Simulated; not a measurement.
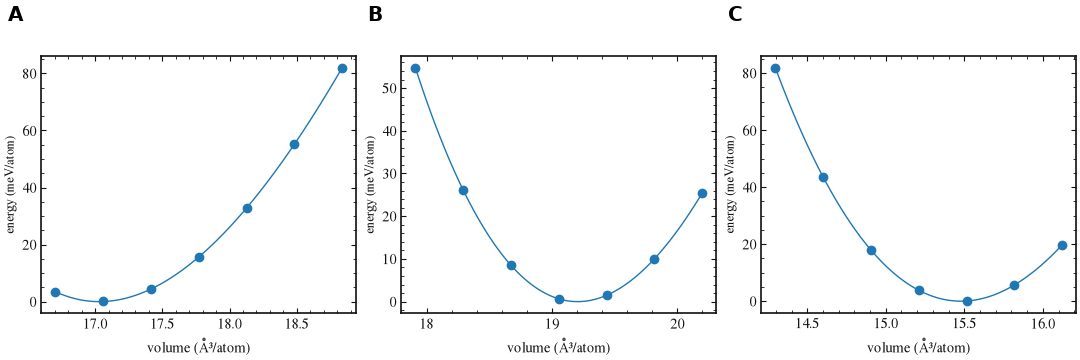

Each panel shows the energy against volume for one of these solids: Au, P6_3/mmc (No. 194); NbRu, P4/mmm (No. 123); SnIr, P6_3/mmc (No. 194).

Computed with an electronic-structure code: all-electron LAPW DFT, no spin polarisation; energies at scaled volumes of the given cell, shape and fractions fixed, counted from the fit's minimum, third-order Birch-Murnaghan fit. Level: PBEsol.

**Match the panels to the solids.**

A is Au (energy from 0.03 meV/atom to 81.95 meV/atom, V0 17.03 Å³/atom, B0 171 GPa); B is SnIr (energy from 0.65 meV/atom to 54.70 meV/atom, V0 19.2 Å³/atom, B0 175 GPa); C is NbRu (energy from 0.06 meV/atom to 81.88 meV/atom, V0 15.48 Å³/atom, B0 254 GPa).

For Au, limits of the calculation: spin-orbit coupling left out, heavy elements; the atomic fractions, and in a volume scan the shape, are frozen while scaling, which makes layered, chain and framework solids too stiff.

For NbRu, limits of the calculation: the atomic fractions, and in a volume scan the shape, are frozen while scaling, which makes layered, chain and framework solids too stiff.

For SnIr, limits of the calculation: the atomic fractions, and in a volume scan the shape, are frozen while scaling, which makes layered, chain and framework solids too stiff.

Timing: 3 timed runs behind this (PBEsol equation of state; inputs of 2 to 4 atoms) needed 3.3 to 5.1 min of wall time each, on 1 to 2 threads of Arm Neoverse V1 or Intel Xeon at 2.5 GHz (Skylake/Cascade Lake). The hosts were shared, so the times are rough. The program was a development build.
